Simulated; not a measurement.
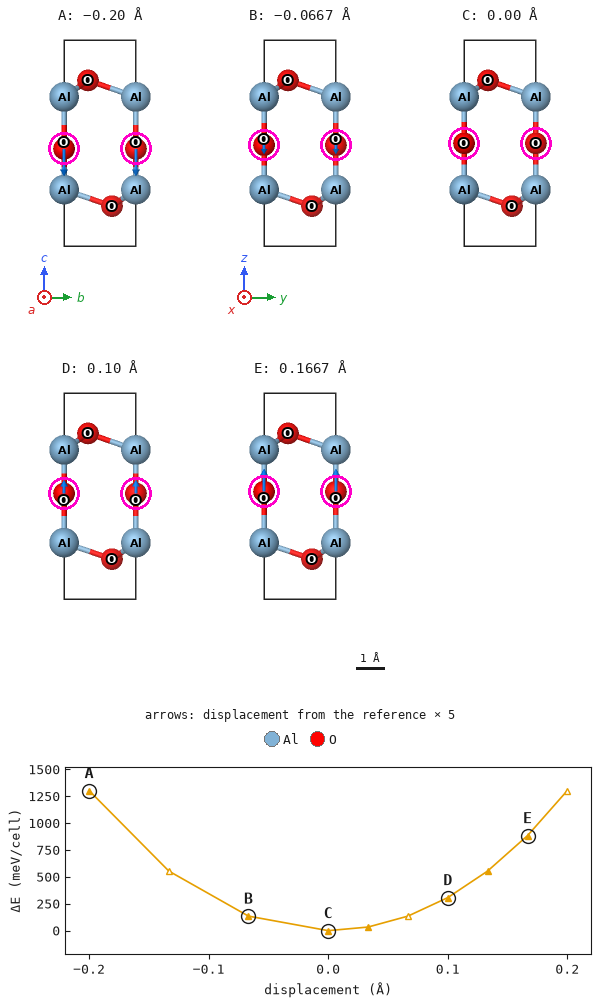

A scan of solid Al₂O₃ (P-3m1): an O atom (one in each cell of 5 atoms) is moved along Cartesian [0 0 1], all else fixed. The lettered frames are marked on the plot. Hollow markers are points alike by symmetry, not computed again. The picture is a ball-and-stick view of the cell of the calculation, seen along the a axis. The ringed atoms are those of the scanned coordinate. Blue arrows: displacements from the reference.

Theory: DFT PBE+D3(BJ), scalar-relativistic, plane waves, PAW. (plane-wave cutoff 420 eV; k-point mesh 12 × 12 × 4; occupations gaussian; smearing width 0.05 eV; no spin polarisation). Energies (free energies at the smearing named) are counted from the relaxed crystal.

Question: Describe the profile.

Answer: Of the computed points the lowest is at the displacement 0.00 Å, 0 meV/cell. The end points stand at 1304 meV/cell (−0.20 Å) and 1304 meV/cell (0.20 Å). The curvature at zero is about 61 eV/Å². The well is symmetric. At the highest point the shortest interatomic distance is 1.47 Å, against 1.67 Å in the reference. The distortion takes the space group from P-3m1 to P3m1.

The computed points:

| displacement (Å) | ΔE (meV/cell) |
| --- | --- |
| −0.2000 | 1304 |
| −0.1333 | 555 |
| −0.0667 | 135 |
| 0.0000 | 0 |
| 0.0333 | 34 |
| 0.0667 | 135 |
| 0.1000 | 307 |
| 0.1333 | 555 |
| 0.1667 | 884 |
| 0.2000 | 1304 |

Points that are alike by symmetry were computed once.

Timing: 7 of the runs behind this (PBE+D3(BJ) single point; inputs of 5 atoms) needed 4.7 to 9.2 s of wall time each (median 5.8 s), on one thread of Arm Neoverse V2. Launch command: `dft run input.yaml --threads 1 --pin off --max-ram 2560MiB --backend cpu --events-out ev --progress --plain --runs-dir out`. The hosts were shared, so the times are rough. The program was a development build.
